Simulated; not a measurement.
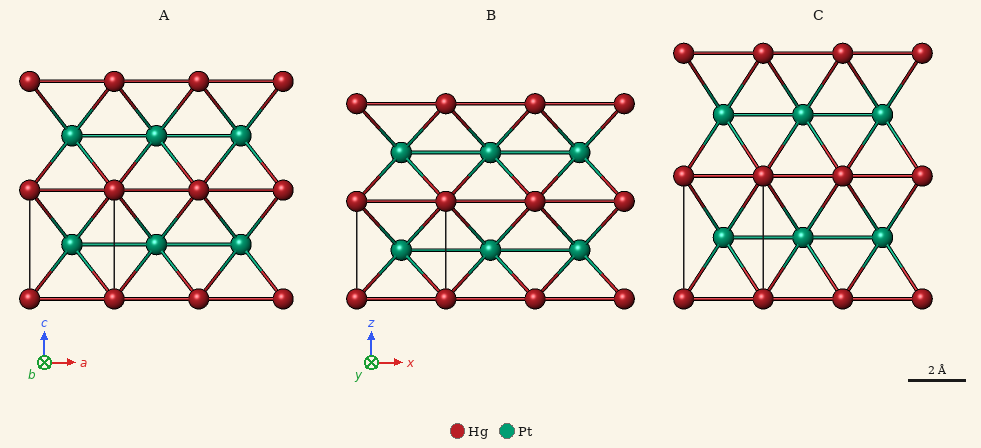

Energy scan for crystalline HgPt (P4/mmm), in which the ratio of the cell's length along z to its lengths across, counted as 1 for the reference, is changed at fixed volume (a c/a path), with the atoms kept at their fractional coordinates. x, y and z are the Cartesian axes of the input. The picture is a ball-and-stick view of the cell of the calculation, repeated 3 × 2 × 2 with one cell outlined, seen along the b axis.

Level of theory: DFT r2SCAN, scalar-relativistic, plane waves, PAW. Set-up: plane-wave cutoff 500 eV; k-point mesh 18 × 18 × 14; occupations gaussian; smearing width 0.15 eV; no spin polarisation. Energies (free energies at the smearing named) are counted from the cell as listed in its source, which wasn't relaxed.

Q: Rank the frames from lowest to highest energy.

A: Lowest first: A (the relative ratio 1.00, 0.0 meV/atom), B (the relative ratio 0.85, 46.3 meV/atom), C (the relative ratio 1.20, 78.0 meV/atom). Over the whole scan: the lowest computed point lies at the relative ratio 1.00 (0.0 meV/atom). The end points stand at 46.3 meV/atom (0.85) and 78.0 meV/atom (1.20). The unrelaxed reference is under a pressure of 7.6 GPa. The distortion keeps the space group P4/mmm. At the relative ratio 1.20 the cell of the drawing goes a 2.971 → 2.796 Å, b 2.971 → 2.796 Å, c 3.825 → 4.319 Å.

Cost: 7 of the runs behind this (r2SCAN single point; inputs of 2 atoms) took 12 to 13 s of wall time each (median 12 s), on one thread (processor not recorded). Launch command: `dft run input.yaml --threads 1 --pin off --max-ram 1228MiB --backend cpu --events-out ev --progress --plain --runs-dir out`. The program was a development build.
